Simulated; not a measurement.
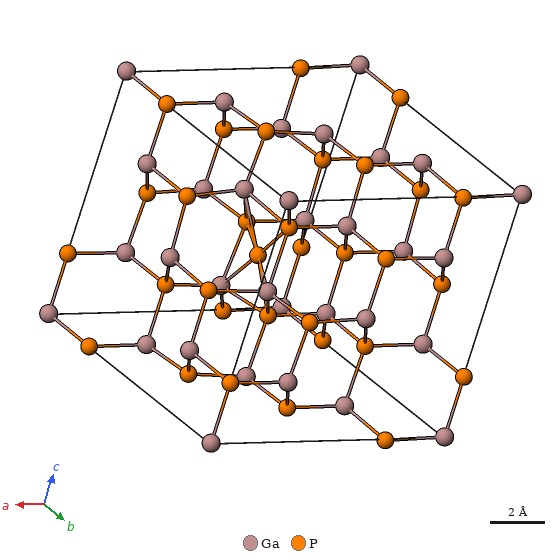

Crystal structure, ball-and-stick style, seen from a general direction. The lines enclose the supercell; boundary atoms appear with their images. The host is GaP, in a cell of 32 sites, and the cell carries a charge of +1.

> Name the defect and give its surroundings.

An interstitial phosphorus atom. It is bonded to three Ga and three P (about 2.5 Å to Ga, 2.3 Å to P).

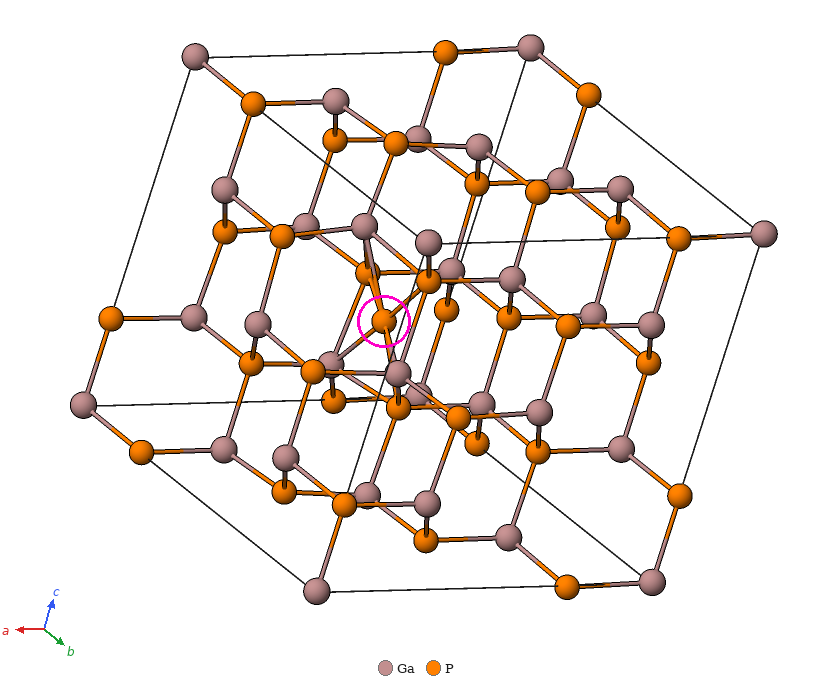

The same cell with a ring at the defect's site.

The atoms were relaxed in the host's cell with DFT PBE, scalar-relativistic, plane waves, PAW.

The PBE relaxation behind this (33 atoms in its input) took 5.9 min (wall time) on 4 threads of Arm Neoverse V1, with a peak memory of 2.3 GiB. The machine was shared with other jobs. The program was a development build.
